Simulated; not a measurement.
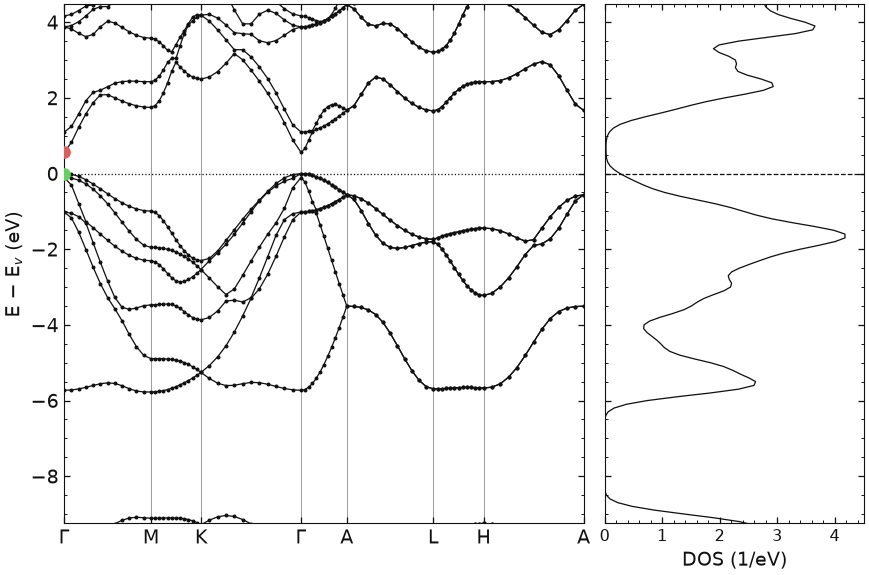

Band structure and density of states of wurtzite InP, space group P6_3mc, 4 atoms in the cell (a = 4.168 Å, c = 6.840 Å (hexagonal axes)). Method: PBEsol, all-electron LAPW, inner shells corrected to Dirac's equation, no spin polarisation, no spin-orbit coupling, 7×7×4 k mesh, Fermi-Dirac smearing of 0.05 eV. Energies are counted from the top of the valence band. The path runs straight from each named point to the next. The DOS curve is built from the levels of the k mesh with Gaussians 0.55 eV wide, which also blur the band edges; ripples of that width can come from the mesh.

The bands leave a gap. The gap along this path is 0.56 eV and direct: both edges lie at Γ. Two bands meet at the valence-band top at Γ: it is doubly degenerate (spin aside). The next level lies only 0.11 eV lower. The top valence band spans 2.3 eV and the lowest conduction band 2.6 eV. The direct gaps are 3.40 eV at L, 0.56 eV at Γ and 2.74 eV at M.

Spin-orbit coupling is left out, which matters for In. LDA, GGA and most meta-GGA functionals understate gaps. The usual form of InP is zincblende.

The PBEsol band structure behind this (4 atoms in its input) took 57 s (wall time) on 2 threads of Intel Xeon at 2.5 GHz (Skylake/Cascade Lake), with a peak memory of 0.41 GiB. The command was `dft run input.yaml --threads 2 --pin off --max-ram 8192MiB --backend cpu --events-out ev --progress --plain --runs-dir out`. The host was shared with other jobs. The program was a development build.
